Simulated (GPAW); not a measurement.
# TePb (Pnma) in GPAW: single point with PBE

Aim: the single point of TePb with PBE.

Program: GPAW 26.7.0. These are calculated values, not measurements. Logs are shortened: lines on timing, memory, paths and dates and some standing lists are left out, and cuts for length are marked. The log counts tension as positive stress, the text compression.

## Step 1: The cell of the first run

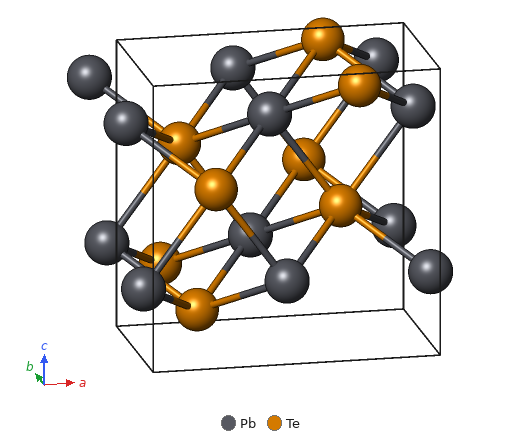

The structure, seen slightly off an axis (lead dark grey, tellurium orange).

The cell comes from a database or a generator and needn't be the stable form of this composition.

## Step 2: Single point, PBE (strain = -0.02)

Contents of run.py:

```python
from ase.dft.bandgap import bandgap
from ase.io import read, write
from ase.units import GPa
from gpaw import GPAW, PW

atoms = read('TePb.xyz')

calc = GPAW(mode=PW(600),
            xc='PBE',
            kpts={'size': (3, 5, 3), 'gamma': True},
            occupations={'name': 'fermi-dirac', 'width': 0.05},
            nbands=62,
            convergence={'density': 1e-05, 'energy': 1e-05},
            maxiter=150,
            txt='gpaw.txt')
atoms.calc = calc
energy = atoms.get_potential_energy()
forces = atoms.get_forces()
stress = atoms.get_stress()
calc.write('gs.gpw')
write('result.traj', atoms)
print(f'Energy: {energy:.6f} eV')
print('Forces (eV/A):')
print(forces.round(4))
print('Stress (GPa):', (stress / GPa).round(3))
print('Fermi level:', round(calc.get_fermi_level(), 4), 'eV')
print(f'Gap: {bandgap(calc)[0]:.4f} eV, direct: {bandgap(calc, direct=True)[0]:.4f} eV')
```

Contents of TePb.xyz:

```xyz
8
Lattice="7.8123037300 0.0000000000 0.0000000000 0.0000000000 4.5705828900 0.0000000000 0.0000000000 0.0000000000 7.9149684600" Properties=species:S:1:pos:R:3 pbc="T T T"
Pb     7.8003358275      1.1426457225      1.9886747672
Pb     3.8941839625      1.1426457225      1.9688094628
Pb     3.9181197675      3.4279371675      5.9461589972
Pb     0.0119679025      3.4279371675      5.9262936928
Te     5.8677700048      1.1426457225      7.2549946449
Te     1.9616181398      1.1426457225      4.6174580451
Te     5.8506855902      3.4279371675      3.2975104149
Te     1.9445337252      3.4279371675      0.6599738151
```

Potentials or basis: GPAW PAW data sets (gpaw-data 1.2.1), pw.

The run is started by

```sh
> OMP_NUM_THREADS=1 python run.py
```

gpaw.txt:

```text
__  _  _
 | _ |_)|_||  |
 |__||  | ||/\| - 26.7.0

Input parameters:
  mode=PW(ecut=600.0),
  convergence={'density': 1e-05, 'energy': 1e-05},
  kpts=MonkhorstPack(size=(3, 5, 3), gamma=True),
  maxiter=150,
  nbands=62,
  occupations=Occupations(name='fermi-dirac', width=0.05),
  xc=XC(name='PBE')

Diagonalizing LCAO Hamiltonian
Converting LCAO to pw mode
    .------------------.
   /|                  |
  / |                  |
 * Pb        Pb Te     |
 |  |                  |
 |  |                  |
 |  |  Te              |
 |  |            Te    |
 |  |                  |
 |  |                  |
 |  .---Te-Pb--------Pb.
 | /                  /
 |/                  /
 *------------------*

Atoms  # Å, Bohr magnetons
|   | symbol |        x |        y |        z |    initial magnetic moments |
|---|--------|----------|----------|----------|-----------------------------|
| 0 |     Pb | 7.800336 | 1.142646 | 1.988675 | ( 0.0000,  0.0000,  0.0000) |
| 1 |     Pb | 3.894184 | 1.142646 | 1.968809 | ( 0.0000,  0.0000,  0.0000) |
| 2 |     Pb | 3.918120 | 3.427937 | 5.946159 | ( 0.0000,  0.0000,  0.0000) |
| 3 |     Pb | 0.011968 | 3.427937 | 5.926294 | ( 0.0000,  0.0000,  0.0000) |
| 4 |     Te | 5.867770 | 1.142646 | 7.254995 | ( 0.0000,  0.0000,  0.0000) |
| 5 |     Te | 1.961618 | 1.142646 | 4.617458 | ( 0.0000,  0.0000,  0.0000) |
| 6 |     Te | 5.850686 | 3.427937 | 3.297510 | ( 0.0000,  0.0000,  0.0000) |
| 7 |     Te | 1.944534 | 3.427937 | 0.659974 | ( 0.0000,  0.0000,  0.0000) |

Unit cell  # Å
| periodic |        x |        y |        z |  lengths |    angles |
|----------|----------|----------|----------|----------|-----------|
|      yes | 7.812304 | 0.000000 | 0.000000 | 7.812304 | 90.000000 |
|      yes | 0.000000 | 4.570583 | 0.000000 | 4.570583 | 90.000000 |
|      yes | 0.000000 | 0.000000 | 7.914968 | 7.914968 | 90.000000 |

Number of symmetries: 2
Symmetry operations  # r_c * U_cc + t_c -> r_c
|   | kind |            matrix            |
|---|------|------------------------------|
| 0 |  E   |  1, 0, 0,  0, 1, 0,  0, 0, 1 |
| 1 |  i   | -1, 0, 0,  0,-1, 0,  0, 0,-1 |

BZ-sampling:
  Number of BZ points: 45
  Number of IBZ points: 23

  Monkhorst-Pack size: [3, 5, 3]
  Monkhorst-Pack shift: [0, 0, 0]

K-points  # in reciprocal-cell coordinates
|     |                                coordinates |     weight |
|-----|--------------------------------------------|------------|
|   0 | (  0.00000000,   0.00000000,   0.00000000) | 0.02222222 |
|   1 | (  0.00000000,   0.00000000,   0.33333333) | 0.04444444 |
|   2 | (  0.00000000,   0.20000000,  -0.33333333) | 0.04444444 |
|   3 | (  0.00000000,   0.20000000,   0.00000000) | 0.04444444 |
|   4 | (  0.00000000,   0.20000000,   0.33333333) | 0.04444444 |
|   5 | (  0.00000000,   0.40000000,  -0.33333333) | 0.04444444 |
|   6 | (  0.00000000,   0.40000000,   0.00000000) | 0.04444444 |
|   7 | (  0.00000000,   0.40000000,   0.33333333) | 0.04444444 |
|   8 | (  0.33333333,  -0.40000000,  -0.33333333) | 0.04444444 |
|   9 | (  0.33333333,  -0.40000000,   0.00000000) | 0.04444444 |
| ... |                                            |            |
|  22 | (  0.33333333,   0.40000000,   0.33333333) | 0.04444444 |

Plane wave coefficients: 9460
Cutoff: 600.0 eV

Spin-components: 1 (collinear spins)
Bands:           62
Projectors:      44
Spin-degeneracy: 2
Datatype:        complex128

Parallelization:
  kpt:    1
  domain: 1
  band:   1

Density:
  Valence electrons: 80.0
  Components: 1
  Grid points: [45 27 45]
  Charge: 0.0  # |e|

Potential:
  Grid points: [45 27 45]

species:
  Pb:
    name:    Lead
    Z:       82.0
    valence: 14
    core:    68
    charge:  0.0  # [|e|]
    compensation charges:
      type: gauss
      rc: 0.38  # [Å]
      lmax: 2
    cutoffs:
      filter: 2.36  # [Å]
      core: 2.43  # [Å]
    projectors
    | kind |    occ | energy [eV] | rcut [Å] |
    |------|--------|-------------|----------|
    |   6s |  2.000 |     -11.969 |    1.259 |
    |   6p |  2.000 |      -3.506 |    1.275 |
    |   5d | 10.000 |     -21.211 |    1.217 |
    |    s |        |      15.243 |    1.259 |
    |    p |        |      23.705 |    1.275 |
    |    d |        |       6.001 |    1.217 |

    Using partial waves for Pb as LCAO basis

  Te:
    name:    Tellurium
    Z:       52.0
    valence: 6
    core:    46
    charge:  0.0  # [|e|]
    compensation charges:
      type: gauss
      rc: 0.36  # [Å]
      lmax: 2
    cutoffs:
      filter: 2.09  # [Å]
      core: 3.17  # [Å]
    projectors
    | kind |    occ | energy [eV] | rcut [Å] |
    |------|--------|-------------|----------|
    |   5s |  2.000 |     -15.089 |    1.180 |
    |   5p |  4.000 |      -5.955 |    1.196 |
    |    s |        |      12.123 |    1.180 |
    |    p |        |      21.256 |    1.196 |
    |    d |        |       0.000 |    1.238 |

    Using partial waves for Te as LCAO basis

Reference energy: -3008260.587192  # eV

eigensolver:
  PPCG
  Converge bands: occupied
  niter=2

density mixing:
  MSR1-Mixer
  Pratt-step length: 0.05
  Maximum mixing coefficient: 0.75
  Old densities: 10
  SVD Regularization: 0.005
  Good broyden scale: 1.0
  Trust region scale: 1.0
  Backstep threshold: 4.0
  History deletion threshold: 6.0
  Fourier metric: weight=20.0, sigma=0.015

occupation numbers:
  Fermi-Dirac:
    width: 0.0500  # eV

poisson solver:
  ecut: 4800.0  # eV

xc functional:
  name: PBE with 2 nearest neighbor stencil

convergence criteria:
- Maximum integral of absolute [dens]ity change: 1e-05 electrons / valence electron
- Maximum [total energy] change in last 3 cyles: 1e-05 eV / valence electron
- Maximum integral of absolute [eigenst]ate change: 4e-08 eV^2 / valence electron
maximum number of iterations: 150

SCF iterations
|iter     | |      energy | eigst |  dens |
|---------|-|-------------|-------|-------|
|iter:   1| |  -31.446200 | +0.09 |       |
|iter:   2| |  -31.372538 | -1.47 | -1.32 |
|iter:   3| |  -30.953561 | -1.65 | -1.37 |
|iter:   4| |  -30.959049 | -3.15 | -1.85 |
|iter:   5| |  -30.961632 | -3.92 | -2.26 |
|iter:   6| |  -30.961836 | -4.83 | -3.11 |
|iter:   7| |  -30.961798c| -5.51 | -3.42 |
|iter:   8| |  -30.961803c| -6.46 | -3.79 |
|iter:   9| |  -30.961803c| -7.21 | -4.38 |
|iter:  10| |  -30.961803c| -7.59c| -4.92 |
|iter:  11| |  -30.961803c| -7.85c| -5.41c|

Converged in 11 steps
Energy contributions relative to reference atoms: (reference = -3008260.587192)

Energy contributions:
  Kinetic:          69.556474
  Coulomb:         -72.621308
  Zero:              0.577402
  External:          0.000000
  Xc:              -28.471704
  Entropy:          -0.005334
  Spinorbit:         0.000000
  ----------------------------
  Free energy:     -30.964471
  Extrapolated:    -30.961803

dipole moment: (-0.000420, -0.000246, -0.000425)  # |e|*Ang

Fermi level: 5.661
Eigenvalues  # (at kpt = [0.000, 0.000, 0.000])
| band index |      eig [eV] | occ [0-2] |
|------------|---------------|-----------|
|          0 |       -11.623 |     2.000 |
|        ... |               |           |
|         33 |         3.903 |     2.000 |
|         34 |         4.352 |     2.000 |
|         35 |         4.408 |     2.000 |
|         36 |         4.460 |     2.000 |
|         37 |         4.461 |     2.000 |
|         38 |         4.639 |     2.000 |
[... 8 lines left out ...]
|         47 |         7.897 |     0.000 |
|         48 |         9.293 |     0.000 |
|        ... |               |           |
|         61 |        13.785 |     0.000 |

No gap
No difference between direct/indirect transitions

Forces  # eV/Ang
|        x |        y |        z |
|----------|----------|----------|
|  0.00359 | -0.00009 | -0.00294 |  # Pb   0
|  0.00336 | -0.00009 |  0.00311 |  # Pb   1
| -0.00336 |  0.00009 | -0.00311 |  # Pb   2
| -0.00359 |  0.00009 |  0.00294 |  # Pb   3
| -0.00140 | -0.00004 |  0.00031 |  # Te   4
| -0.00217 | -0.00004 | -0.00048 |  # Te   5
|  0.00217 |  0.00004 |  0.00048 |  # Te   6
|  0.00140 |  0.00004 | -0.00031 |  # Te   7

Stress tensor  # eV/Ang^3
|         x |         y |         z |
|-----------|-----------|-----------|
| -0.005522 |  0.000000 | -0.000000 |
|  0.000000 | -0.003133 | -0.000000 |
| -0.000000 | -0.000000 | -0.002329 |

# Writing to gs.gpw (mode='')
```

Run time: 5 min. Hardware: 1 thread of Arm Neoverse V1, shared host; peak memory 0.53 GiB.

What came out:

| Property | Result |
| --- | --- |
| Free energy | -30.9645 eV |
| Pressure | 0.6 GPa |
| Largest force | 0.005 eV/Å |
| Band gap on the k mesh | none (metal or under the smearing width) |

Forces on the atoms (eV/Å):
```
Pb   0.004  0.000 -0.003
Pb   0.003  0.000  0.003
Pb  -0.003  0.000 -0.003
Pb  -0.004  0.000  0.003
Te  -0.001  0.000  0.000
Te  -0.002  0.000  0.000
Te   0.002  0.000  0.000
Te   0.001  0.000  0.000
```

Caveat: the density grid can change from cell to cell, which puts small steps into energies and stress.
